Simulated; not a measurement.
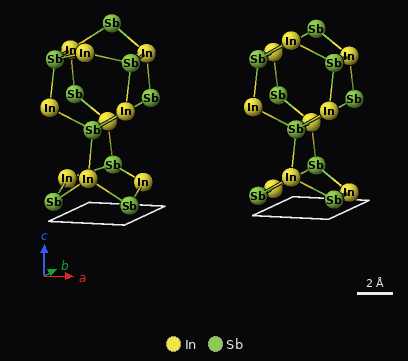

Two geometries of a slab of composition InSb (cut from the Cmc2_1 phase), drawn at one scale. One is the start of a relaxation, the other its converged end. The picture is a ball-and-stick view of the cell of the calculation, outlined in the plane, without the vacuum, seen slightly off an axis.

All numbers below come from an electronic-structure code, DFT PBEsol, scalar-relativistic, plane waves, PAW. Settings: plane-wave cutoff 420 eV; k-point mesh 8 × 5 × 1; occupations gaussian; smearing width 0.1 eV; no spin polarisation; dipole correction; atoms relaxed in a fixed cell; force threshold 0.02 eV/Å; at most 60 steps.

> Which one is relaxed?

The left one is the relaxed one. Case: (1 1 0) slab, atoms relaxed. The slab is the (1 1 0) face of InSb. After 5 accepted moves (6 points after the start) the energy has fallen by 1.234 eV per cell of the calculation. Largest force component: 0.77 eV/Å at the start, 0.019 eV/Å at the end. The line search rejected the trial step at point 5 of the run, counted from 0. The largest moves relative to the layer's centre, 0.76 Å, are those of In atoms. Largest moves by element: In 0.76 Å, Sb 0.36 Å. The cell stays as it was. Among the contacts that change: In–Sb 2.830 → 2.917 Å, In–Sb 2.830 → 2.751 Å, In–Sb 2.820 → 2.855 Å, In–Sb 2.830 → 2.845 Å. Bond angles that change, for instance: In–Sb–In 109.7° → 90.4°, In–Sb–In 109.2° → 92.8°, Sb–In–Sb 109.8° → 125.1°. The run took 66 min on 1 thread of Arm Neoverse N1, with other jobs on the host, peak memory 1.7 GiB.
